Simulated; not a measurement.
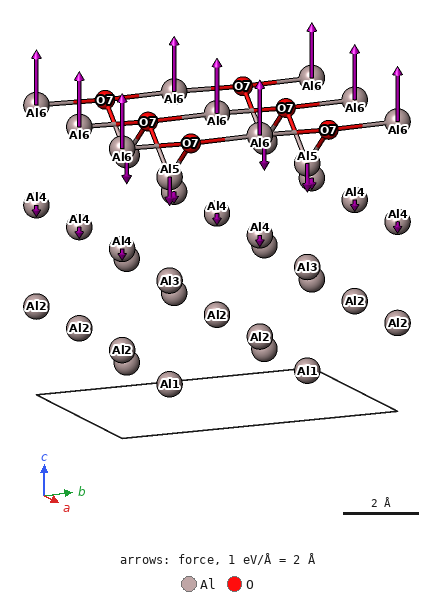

Starting geometry of a slab of composition Al6O (cut from the Fm-3m phase) with the computed forces as purple arrows. Style: ball-and-stick. Shown: the 2 × 2 repeat of the cell, outlined in the plane, without the vacuum, slightly off an axis.

Case: O put at a bridge Al-Al site. The slab is the (1 1 0) face of Al with O on it. 3 atoms are held fixed.

All numbers below come from an electronic-structure code, DFT PBEsol, scalar-relativistic, plane waves, PAW.

Input
```yaml
crystal:
  lattice:
    - [2.8394270062, 0.0, 0.0]
    - [0.0, 4.0155561815, 0.0]
    - [0.0, 0.0, 26.0985675155]
  atoms:
    - { symbol: Al, position: [0.5, 0.5, 0.3256883733] }
    - { symbol: Al, position: [0.0, 0.0, 0.3800865123] }
    - { symbol: Al, position: [0.5, 0.5, 0.4344846513] }
    - { symbol: Al, position: [0.0, 0.0, 0.4863154555] }
    - { symbol: Al, position: [0.5, 0.5, 0.5431153486] }
    - { symbol: Al, position: [0.0, 0.0, 0.5914115929] }
    - { symbol: O, position: [0.0, 0.5, 0.5898789418] }
basis:
  ecutwfc: 420
kpoints:
  mp_grid: { grid: [10, 7, 1] }
hamiltonian:
  xc: pbesol
scf:
  occupations: { method: gaussian, width: 0.1 }
output:
  forces: true
  eigenvalues: true
  write_density: true
  write_potential: true
  elf: true
  volumetric_format: npy
relax:
  adjacent_minimum: "off"
  f_tol: 0.03
  max_steps: 70
  constraints: [{ sites: [0, 1, 2] }]
efield:
  axis: 3
  dipole_correction: true
  ramp_width: 0.04
```

Launched with:
```bash
dft run input.yaml --threads 1 --pin off --max-ram 2560MiB --backend cpu --events-out ev --progress --plain --runs-dir out
```

Question: Is this structure relaxed? If not, where do the atoms go?

Answer: It isn't relaxed: the largest force vector, on Al6, is 0.77 eV/Å. The final displacements follow the starting forces only in part (cosine between the two patterns 0.78). Al6 moves most: 0.51 Å along the normal (+c). By element the largest moves are Al 0.51 Å, O 0.06 Å. The lattice vectors keep their values. Near-neighbour distances that change, for instance: Al6–O7 2.008 → 2.069 Å. Among the angles between lasting bonds that change: O7–Al6–O7 177.7° → 152.1°, Al6–O7–Al6 177.7° → 152.1°, Al5–O7–Al6 90.7° → 99.1°. Over 5 accepted moves (6 points after the start) the energy falls by 0.159 eV per cell of the calculation. Largest force component left free by the constraints: 0.77 eV/Å at the start, 0.0079 eV/Å at the end. 1 step only repeated the SCF at the same geometry.

Limits of the set-up: the periodic images lie only 2.8 Å apart, so the values are limited by the cell's size.

Cost: the PBEsol relaxation behind this (7 atoms in its input) took 57 s (wall time) on one thread of Intel Xeon 6975P-C (Granite Rapids), with a peak memory of 0.54 GiB. The host was shared, and the program was a development build.
